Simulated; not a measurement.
# Mg$_{16}$HF$_{32}$ (cell with a defect): what the fields show

The calculation's input:

```
crystal:
  lattice:
    - [4.6975810625, 4.6975810625, 6.1859837714]
    - [4.6975810625, -4.6975810625, -6.1859837714]
    - [-4.6975810625, 4.6975810625, -6.1859837714]
  atoms:
    - { symbol: Mg, position: [0.5, 0.875, 0.875] }
    - { symbol: Mg, position: [0.5, 0.625, 0.625] }
    - { symbol: Mg, position: [0.5, 0.375, 0.375] }
    - { symbol: Mg, position: [0.5, 0.125, 0.125] }
    - { symbol: Mg, position: [0.0, 0.375, 0.875] }
    - { symbol: Mg, position: [0.0, 0.125, 0.625] }
    - { symbol: Mg, position: [0.0, 0.875, 0.375] }
    - { symbol: Mg, position: [0.0, 0.625, 0.125] }
    - { symbol: Mg, position: [0.5, 0.0, 0.5] }
    - { symbol: Mg, position: [0.5, 0.75, 0.25] }
    - { symbol: Mg, position: [0.5, 0.5, 0.0] }
    - { symbol: Mg, position: [0.5, 0.25, 0.75] }
    - { symbol: Mg, position: [0.0, 0.5, 0.5] }
    - { symbol: Mg, position: [0.0, 0.25, 0.25] }
    - { symbol: Mg, position: [0.0, 0.0, 0.0] }
    - { symbol: Mg, position: [0.0, 0.75, 0.75] }
    - { symbol: F, position: [0.6964323167, 0.0982161583, 0.0982161583] }
    - { symbol: F, position: [0.6964323167, 0.8482161583, 0.8482161583] }
    - { symbol: F, position: [0.6964323167, 0.5982161583, 0.5982161583] }
    - { symbol: F, position: [0.6964323167, 0.3482161583, 0.3482161583] }
    - { symbol: F, position: [0.1964323167, 0.5982161583, 0.0982161583] }
    - { symbol: F, position: [0.1964323167, 0.3482161583, 0.8482161583] }
    - { symbol: F, position: [0.1964323167, 0.0982161583, 0.5982161583] }
    - { symbol: F, position: [0.1964323167, 0.8482161583, 0.3482161583], spin: 0.2 }
    - { symbol: F, position: [0.5, 0.0267838417, 0.7232161583] }
    - { symbol: F, position: [0.5, 0.7767838417, 0.4732161583] }
    - { symbol: F, position: [0.5, 0.5267838417, 0.2232161583] }
    - { symbol: F, position: [0.5, 0.2767838417, 0.9732161583] }
    - { symbol: F, position: [0.0, 0.5267838417, 0.7232161583] }
    - { symbol: F, position: [0.0, 0.2767838417, 0.4732161583] }
    - { symbol: F, position: [0.0, 0.0267838417, 0.2232161583] }
    - { symbol: F, position: [0.0, 0.7767838417, 0.9732161583], spin: 0.2 }
    - { symbol: F, position: [0.3035676833, 0.9017838417, 0.9017838417] }
    - { symbol: F, position: [0.3035676833, 0.6517838417, 0.6517838417] }
    - { symbol: F, position: [0.3035676833, 0.4017838417, 0.4017838417] }
    - { symbol: F, position: [0.3035676833, 0.1517838417, 0.1517838417], spin: 0.2 }
    - { symbol: F, position: [0.8035676833, 0.4017838417, 0.9017838417] }
    - { symbol: F, position: [0.8035676833, 0.1517838417, 0.6517838417] }
    - { symbol: F, position: [0.8035676833, 0.9017838417, 0.4017838417] }
    - { symbol: F, position: [0.8035676833, 0.6517838417, 0.1517838417] }
    - { symbol: F, position: [0.5, 0.7232161583, 0.0267838417] }
    - { symbol: F, position: [0.5, 0.4732161583, 0.7767838417] }
    - { symbol: F, position: [0.5, 0.2232161583, 0.5267838417] }
    - { symbol: F, position: [0.5, 0.9732161583, 0.2767838417], spin: 0.2 }
    - { symbol: F, position: [0.0, 0.2232161583, 0.0267838417] }
    - { symbol: F, position: [0.0, 0.9732161583, 0.7767838417] }
    - { symbol: F, position: [0.0, 0.7232161583, 0.5267838417] }
    - { symbol: F, position: [0.0, 0.4732161583, 0.2767838417] }
    - { symbol: H, position: [0.25, 0.9375, 0.1875], spin: 0.2 }
  host:
    lattice:
      - [4.6975810625, 0.0, 0.0]
      - [0.0, 4.6975810625, 0.0]
      - [0.0, 0.0, 3.0929918857]
    atoms:
      - { symbol: Mg, position: [0.5, 0.5, 0.5] }
      - { symbol: Mg, position: [0.0, 0.0, 0.0] }
      - { symbol: F, position: [0.6964323167, 0.6964323167, 0.0] }
      - { symbol: F, position: [0.8035676833, 0.1964323167, 0.5] }
      - { symbol: F, position: [0.3035676833, 0.3035676833, 0.0] }
      - { symbol: F, position: [0.1964323167, 0.8035676833, 0.5] }
basis:
  ecutwfc: 420
  xc_grid: 2
kpoints:
  mp_grid: { grid: [2, 2, 2], shift: [0.5, 0.5, 0.5] }
hamiltonian:
  xc: pbe
scf:
  occupations: { method: gaussian, width: 0.01 }
output:
  forces: true
  stress: false
  eigenvalues: true
  populations: true
  charged_corrections:
    defect_position: [0.25, 0.9375, 0.1875]
    epsilon: [[5.8973, 0.0, 0.0], [0.0, 5.8973, 0.0], [0.0, 0.0, 5.1002]]
  write_density: true
  write_potential: true
  elf: true
  volumetric_format: npy
magnetization:
  spin_polarized: true
relax:
  adjacent_minimum: "off"
  f_tol: 0.025
  max_steps: 45
```

Command:

```sh
dft run input.yaml --threads 4 --pin off --max-ram 6144MiB --backend cpu --events-out ev --progress --plain --runs-dir out
```

The fields are those of the relaxed geometry.

Spin-polarised.

All numbers below come from DFT PBE, scalar-relativistic, plane waves, PAW.

The density is the valence pseudo-density of a PAW calculation; it isn't the true density close to the nuclei.

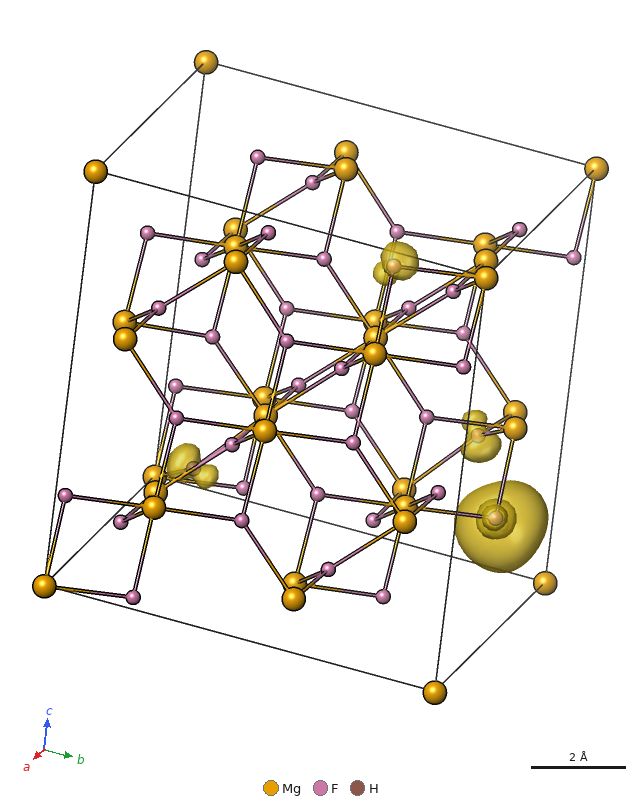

Figure 1. Isosurfaces of the spin density at +0.04 (yellow) and −0.04 e/Å³ (cyan), seen slightly off an axis. Sticks mark near contacts.

### Where is the spin, and how is it ordered?

The largest spin moments sit on H: +0.6 μB in one cell of 49 atoms, with smaller moments on F (up to +0.05 μB): a single local moment. The cell of the calculation (49 atoms) carries 1.0 μB of net spin moment. Only one sign reaches the isovalue.

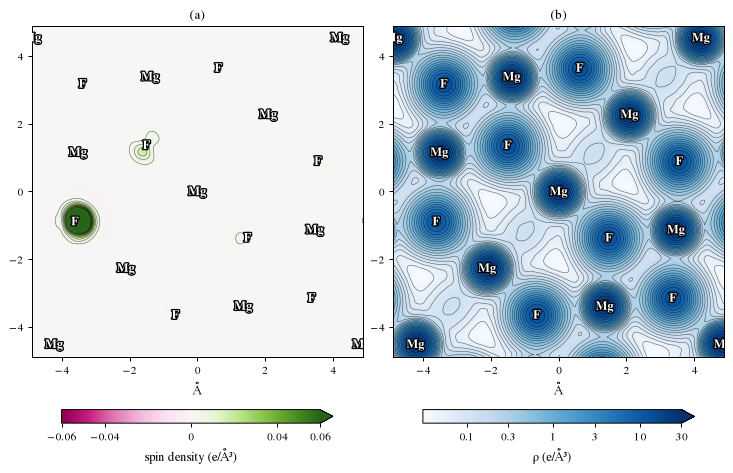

Figure 2. (a) spin density (up minus down); (b) valence charge density (pseudo) on the (100) plane of the calculation cell.

### What does the map show?

- The plane passes through Mg and F nuclei.
- Mg–F (2.01 Å): ρ is about 0.33 e/Å³ halfway.
- Mg–F (2.05 Å): ρ at the midpoint is about 0.3 e/Å³.
- Between the atoms the lowest density in this plane is 0.03 e/Å³.

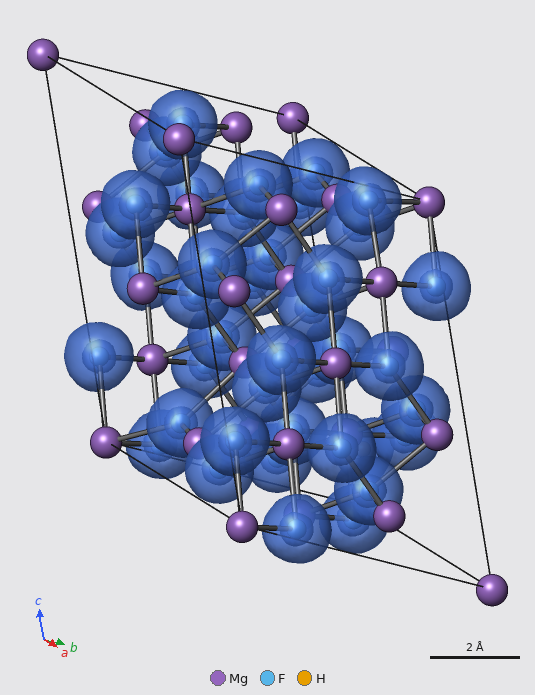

Figure 3. Isosurface of the electron localisation function at 0.75 (blue), seen slightly off an axis. Only the valence region is drawn (cores and ρ < 0.01 e/Å³ removed). Sticks mark near contacts.

### Describe the localisation domains.

At this value the surface marks out one region around a hydrogen nucleus and 32 regions wrapped around F (the valence shell of each), counted in one cell of 49 atoms. Regions shared between cells count once. Profiles from the grid: Mg–F (2.00 Å): the ELF peaks at about 0.85 in the valence shell of F, 0.7 Å from its nucleus, and is about 0.25 at the midpoint: an ionic contact with no shared pair. F–H (2.04 Å): the ELF climbs to about 1 towards the hydrogen, as it does in any bond to H.

### Does the calculation make it a metal, or give it a gap?

It is gapped, with a Kohn–Sham gap of 2.8 eV on the k-point mesh, an upper bound to the gap of this method.

Time and hardware: the PBE relaxation behind this (49 atoms in its input) took 5 min of wall time on 4 threads of AMD EPYC 7R43 (Zen 3), with a peak memory of 2.8 GiB. The machine was shared, so the time is rough. The program was a development build.
